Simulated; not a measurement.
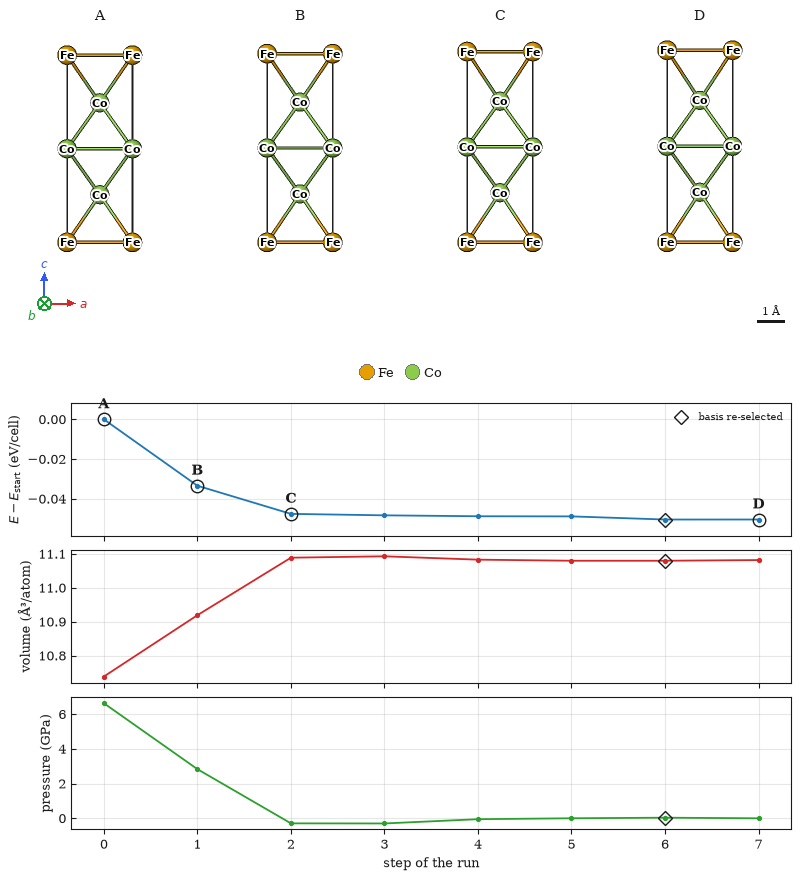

Frames of a relaxation of a crystal of FeCo3 (set up in P4/mmm), marked on the history of the run. Style: ball-and-stick. Shown: the cell of the calculation, along the b axis.

Case: dispersion relaxed: r2SCAN, none.

Level of theory: DFT r2SCAN, scalar-relativistic, plane waves, PAW. Set-up: plane-wave cutoff 500 eV; k-point mesh 16 × 16 × 6; occupations gaussian; smearing width 0.1 eV; collinear spin; cell and atoms relaxed; force threshold 0.01 eV/Å; at most 60 steps.

What happens along the run?

Answer. The run was cut off at its time limit before the program reported convergence, but its last step already meets the force threshold: the largest component is under 0.0001 eV/Å against 0.01 eV/Å. The pressure is within 0.01 GPa of its target. The largest moves relative to the cell, 0.046 Å, are those of Co atoms. Fe stays in place. The volume changes by +3.2 %, with a = b 2.466 → 2.473 Å (+0.3 %), c 7.063 → 7.250 Å (+2.6 %). Among the contacts that change: Co–Fe 2.505 → 2.576 Å, Fe–Fe 2.466 → 2.473 Å, Co–Co 2.466 → 2.473 Å. The space group stays P4/mmm (No. 123). The energy falls by 50.4 meV per cell of the calculation in 6 accepted moves (7 points after the start). The largest force component goes from 0.44 to under 0.0001 eV/Å. The pressure goes from 6.63 to 0.00 GPa. At 1 point the geometry stayed and the basis and grid were re-selected for the new cell (energy shift of 1.6 meV per cell of the calculation at most each time). Cost: 35 min on 1 thread of Intel(R) Xeon(R) Processor @ 2.50GHz (Skylake/Cascade Lake), with other jobs on the host, peak memory 1.3 GiB. Energy changes below include the shifts from bases selected anew. From step 0 to 1: Co atoms move most (0.02 Å), volume +1.7 %, energy −33.4 meV per cell of the calculation. From step 1 to 2: Co atoms move most (0.02 Å), volume +1.6 %, energy −14.2 meV per cell of the calculation. From step 2 to 7: energy −2.8 meV per cell of the calculation.
